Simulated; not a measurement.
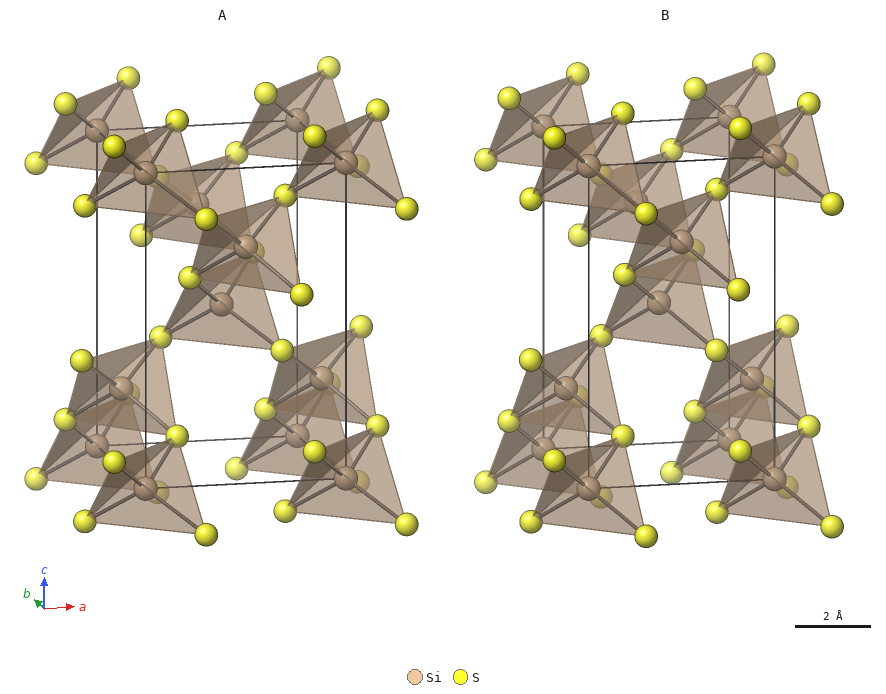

Two geometries of crystalline SiS$_{2}$ (set up in I-42d): one is the relaxed structure, the other was perturbed away from it. Style: polyhedral. Shown: the conventional cell (2 times the calculation's cell), slightly off an axis. Lengths and directions refer to the drawn axes.

These are results of DFT r2SCAN, scalar-relativistic, plane waves, PAW, not measurements. (plane-wave cutoff 500 eV; k-point mesh 6 × 6 × 6; occupations gaussian; smearing width 0.02 eV; no spin polarisation)

Which one is perturbed?

Answer. Structure B is the perturbed one. The volume is changed by −12.0 %. The cell's shape and the atoms are relaxed at that volume. The energy rises by 35.3 meV per atom. Pressure: 0.0 GPa before, 4.7 GPa after. The drawn cell changes as follows: a = b 5.554 → 5.153 Å (−7.2 %), c 8.697 → 8.892 Å (+2.2 %); the volume changes by −12.0 %. The largest moves relative to the cell, 0.14 Å, are those of S atoms. Si stays in place. Near-neighbour distances before and after: S–Si 2.138 → 2.118 Å. The space group stays I-42d (No. 122).

Wall-clock times with 6 atoms in the input: r2SCAN fixed-volume relaxation, 39 s on 2 threads of virtual AMD Turin (Zen 5); r2SCAN single point, 93 s on 2 threads of Arm Neoverse V1. This isn't a like-for-like benchmark. The hosts were shared with other jobs. The program was a development build.
